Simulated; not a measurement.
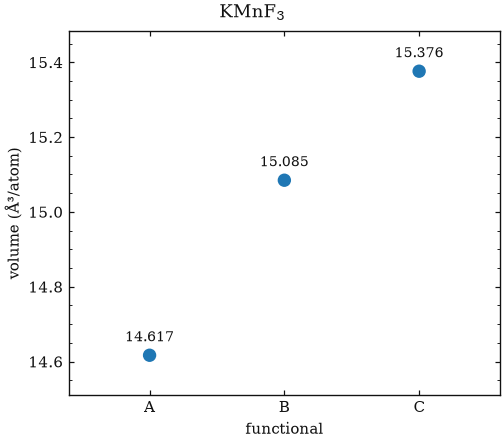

The plot gives the computed volume by functional for KMnF₃, space group Pm-3m (No. 221). The labels are replaced by letters. In alphabetical order the cases are: PBE; PBE+D3(BJ); PBEsol.

Starting cell:
```
K Mn F
1.0
     4.18690    0.00000    0.00000
     0.00000    4.18690    0.00000
     0.00000    0.00000    4.18690
K Mn F
1 1 3
Cartesian
  2.0934 2.0934 2.0934
  0.0000 0.0000 0.0000
  2.0934 0.0000 0.0000
  0.0000 2.0934 0.0000
  0.0000 0.0000 2.0934
```

Computed with an electronic-structure code: volume and cell lengths of one structure relaxed by several density functionals; plane waves with PAW datasets, Γ-centred k mesh. All runs: collinear spin. The state reached is ferromagnetic.

- occupations: Gaussian
- smearing width: 0.02 eV

The space group named is that of the starting cell.

**Which letter stands for which functional?**

A: PBEsol (14.6 Å³/atom); B: PBE+D3(BJ) (15.1 Å³/atom); C: PBE (15.4 Å³/atom).

Keep in mind: another magnetic order may lie lower.

Wall time of the runs with 5 atoms in the input, where recorded: PBE+D3(BJ) cell relaxation, 60 s; PBEsol cell relaxation, 71 s; PBE cell relaxation, 82 s. They ran on one thread of Arm Neoverse V1. This isn't a like-for-like benchmark. The hosts were shared with other jobs. The program was a development build.
